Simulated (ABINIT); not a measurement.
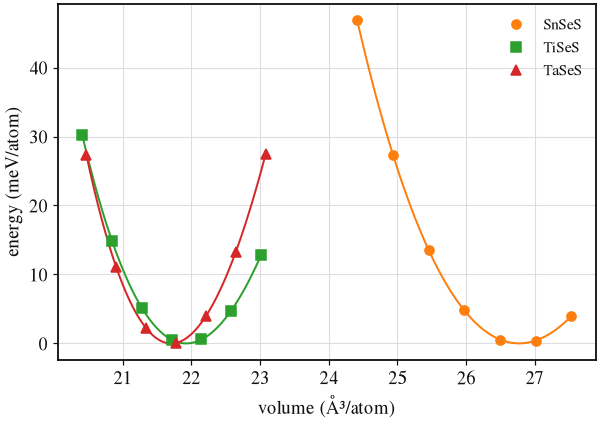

The figure shows the energy against volume, with one curve for each compound, for SnSeS, TaSeS and TiSeS (all in space group P3m1 (No. 156)).

Calculation (ABINIT 10.8.3): plane-wave DFT, no spin polarisation; energies at scaled volumes of the given cell, shape and fractions fixed, counted from the fit's minimum, third-order Birch-Murnaghan fit. Level: PBE.

- occupations: Fermi–Dirac
- smearing width: 0.05 eV
- potentials: JTH PAW PBE v2.0

Settings that differ: SnSeS: wave cutoff 599 eV, k mesh 8×8×4; TiSeS: wave cutoff 544 eV, k mesh 9×9×5; TaSeS: wave cutoff 544 eV, k mesh 9×9×4.

Give the values behind the plot as a table.

SnSeS:
```csv
volume (Å³/atom),energy (meV/atom)
24.42,46.85
24.94,27.36
25.46,13.57
25.98,4.86
26.50,0.50
27.01,0.42
27.53,3.95
```

TiSeS:
```csv
volume (Å³/atom),energy (meV/atom)
20.41,30.27
20.85,14.91
21.28,5.13
21.71,0.55
22.15,0.59
22.58,4.75
23.02,12.83
```

TaSeS:
```csv
volume (Å³/atom),energy (meV/atom)
20.47,27.39
20.91,11.09
21.34,2.22
21.78,0.07
22.21,3.97
22.65,13.32
23.08,27.52
```

Keep in mind: pressures at fixed basis lie under the slope of the energies; the atomic fractions, and in a volume scan the shape, are frozen while scaling, which makes layered, chain and framework solids too stiff.

Run times: 3 timed runs behind this (PBE equation of state; inputs of 3 atoms) took 5.2 to 6.6 min of wall time each, on one thread of Arm Neoverse V1 or Arm Neoverse V2. Launch command: `abinit run.abi > log 2>&1`. The hosts were shared, so the times are rough.
